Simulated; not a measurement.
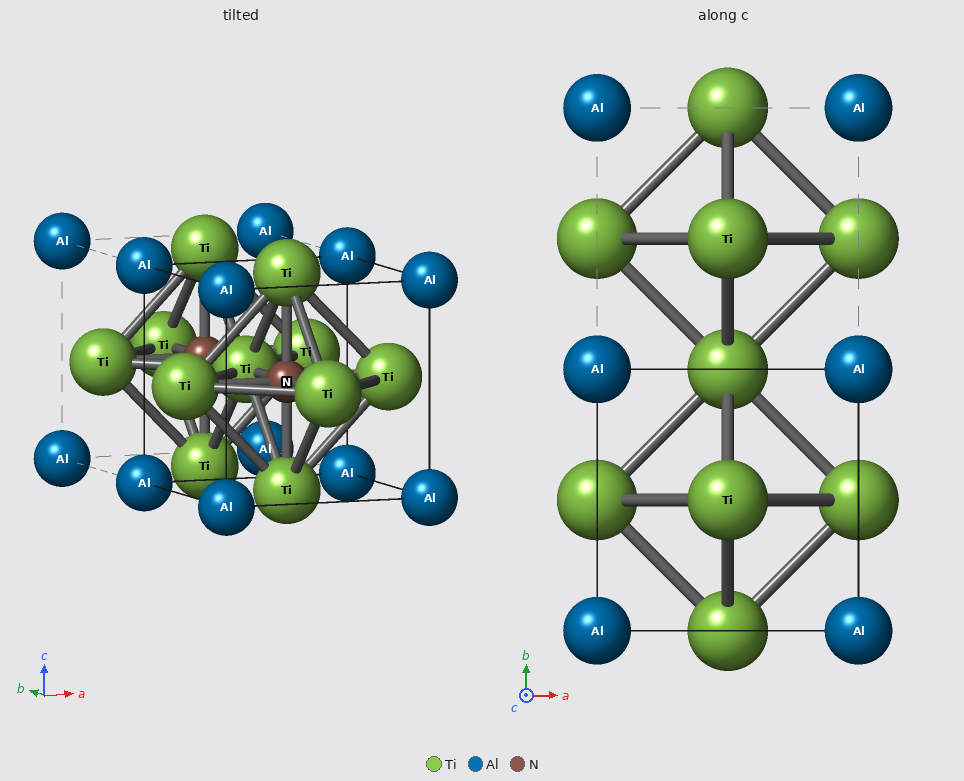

View slightly off an axis and along the c axis, drawn as a ball-and-stick model. The structure is repeated 1×2×1 times; solid lines mark one conventional unit cell. Cell: a = 4.127 Å, b = 4.127 Å, c = 4.127 Å, α = 90.00°, β = 90.00°, γ = 90.00°.

The structure is one of Ti₃AlN. The atoms follow space group Pm-3m (No. 221); the Bravais lattice is primitive cubic. Structure type: cubic antiperovskite. Atoms per cell: 5 (3 Ti, 1 Al, 1 N). The numbers of neighbours within bonding distance are Ti 10 and N 6. Some metal-metal contacts may not be counted.

The initial geometry was a structure listed in the Materials Project. The picture shows the end point of a geometry optimisation with DFT PBE, scalar-relativistic, plane waves, PAW.

Run time: the PBE cell relaxation behind this (5 atoms in its input) took 8.1 s of wall time on one thread of AMD EPYC 9R45 (Zen 5), with a peak memory of 0.47 GiB. The host was shared, so the time is rough. The program was a development build.
